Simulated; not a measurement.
A periodic structure is given below.

```
S O
1.0
     6.06507    0.00000    0.00000
     0.00000    5.89779    0.00000
     0.00000    0.00000    6.31508
S O
4 8
Direct
  0.50000 0.50000 0.99851
  0.00000 0.50000 0.49851
  0.50000 0.00000 0.49851
  0.00000 0.00000 0.99851
  0.36051 0.65312 0.11875
  0.63949 0.34688 0.11875
  0.86051 0.84688 0.11875
  0.13949 0.15312 0.11875
  0.36051 0.15312 0.61875
  0.63949 0.84688 0.61875
  0.86051 0.34688 0.61875
  0.13949 0.65312 0.61875
```

**Describe what this structure looks like.**

The formula is SO₂. The symmetry is that of Aea2 (No. 41), on a base-centred orthorhombic lattice. The cell has 12 atoms, namely 4 S, 8 O. S is coordinated by two O in a bent arrangement at 1.45 Å. The O atoms are each bonded to one S at 1.45 Å. The bonds build separate SO2 groups.

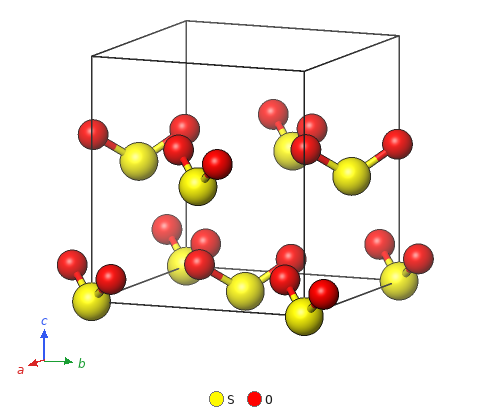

Drawn in the ball-and-stick manner and seen slightly off an axis. The box is the conventional unit cell; atoms on or close to its faces, edges and corners are drawn wherever they repeat. Finite groups of bonded atoms are drawn whole.

The structure was taken from a structure listed in the Materials Project. The final geometry of a relaxation with the program, DFT, PBEsol, plane waves, PAW is shown.

Cost: the PBEsol relaxation behind this (6 atoms in its input) needed 85 s of wall time on 2 threads of Arm Neoverse N1, with a peak memory of 0.37 GiB. The command was `dft run input.yaml --threads 2 --pin off --max-ram 2211MiB --backend cpu --events-out ev --progress --plain --runs-dir out`. The host was shared with other jobs. The program was a development build.
